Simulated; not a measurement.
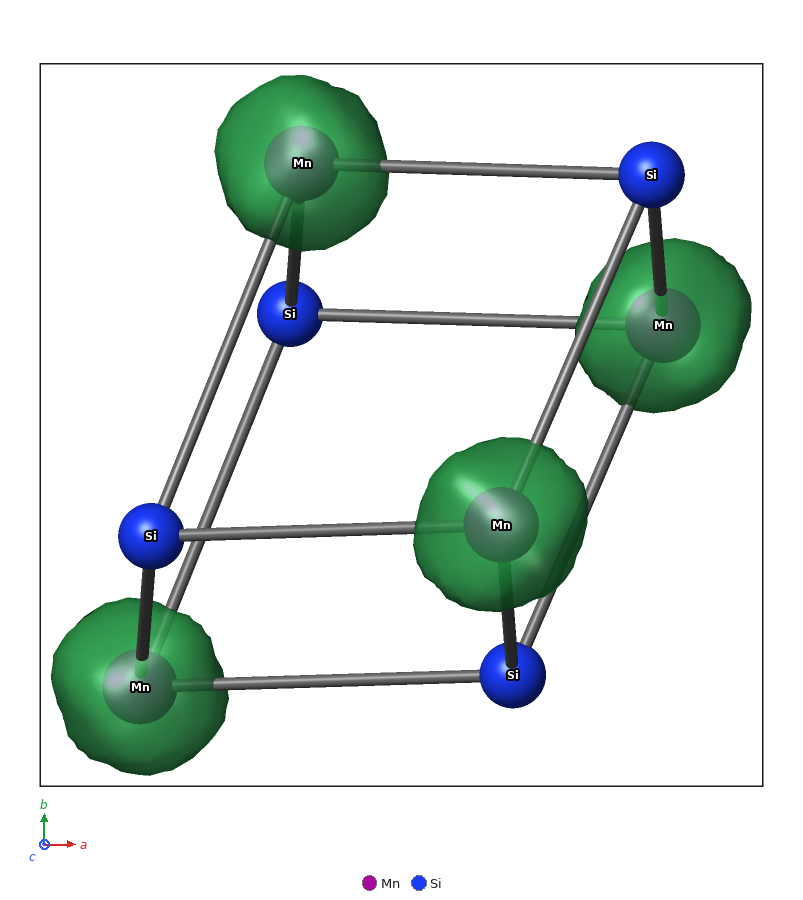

Figure 1: MnSi. Density of the Kohn–Sham states from −1.2 to 0.0 eV about the Fermi level (the filled states just under the Fermi level), scaled to one electron a cell: green surface at 0.08 1/Å³, in the conventional cell seen along the c axis.

Space group P2_13; the calculation finds a residual pressure of about −4 GPa at this fixed cell; spin-polarised. Net moment 4.0 μB in the 8-atom cell of the calculation; not all magnetic orders were tried.

Theory: DFT PBE, scalar-relativistic, plane waves, PAW.

In a PAW calculation such maps are meaningful between the atoms, not at the nuclei.

**Which atoms and orbitals make up these states?**

Löwdin projections on the PAW files' atomic orbitals give Mn 3d (90 %). In space (atomic cells sized by Bader volumes) the density divides as Mn about 85 % and Si about 15 %. Its net spin polarisation is +17 % (up less down). Little of the density lies between the atoms' surroundings.

Timing: of two timed runs behind this (inputs of 8 atoms), the shorter needed 46 s of wall time and the longer 2.8 min, on 2 threads of Arm Neoverse N1. The hosts were shared with other jobs. The program was a development build.
